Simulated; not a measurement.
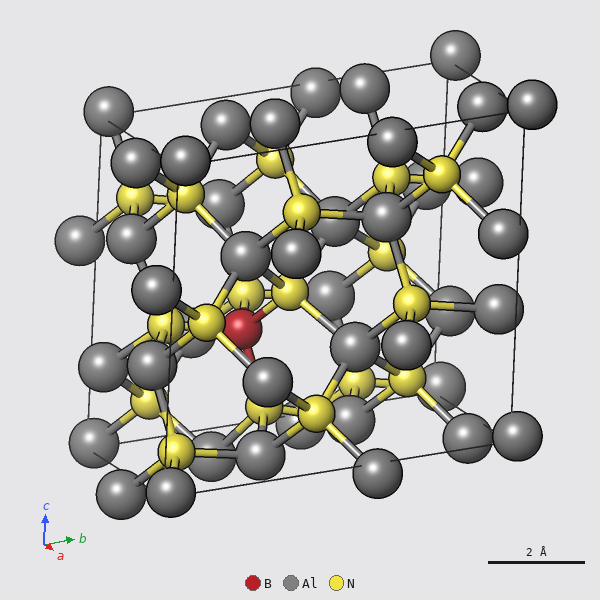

The crystal in a ball-and-stick representation, seen slightly off an axis. The frame is the supercell; atoms at its boundary are shown with their periodic copies. The host is AlN, in a cell of 36 sites, and the cell is neutral.

How does this supercell depart from the perfect host?

Boron on an aluminium site (a substitutional impurity). It is bonded to four N in a tetrahedral arrangement at about 1.7 Å.

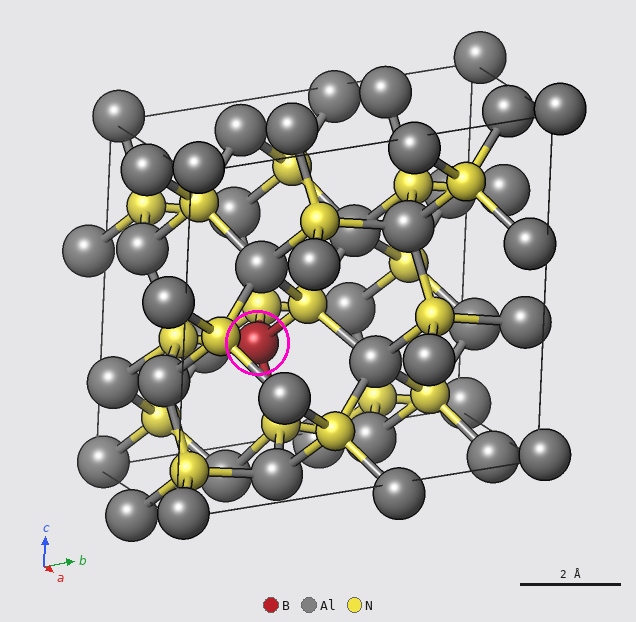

The same cell with a ring at the defect's site.

The atoms were relaxed in the host's cell with the program, DFT PBE, scalar-relativistic, plane waves, PAW.

Time and hardware: the PBE relaxation behind this (36 atoms in its input) took 17 s of wall time on 8 threads of Arm Neoverse V1, with a peak memory of 0.74 GiB. The machine was shared, so the time is rough. The program was a development build.
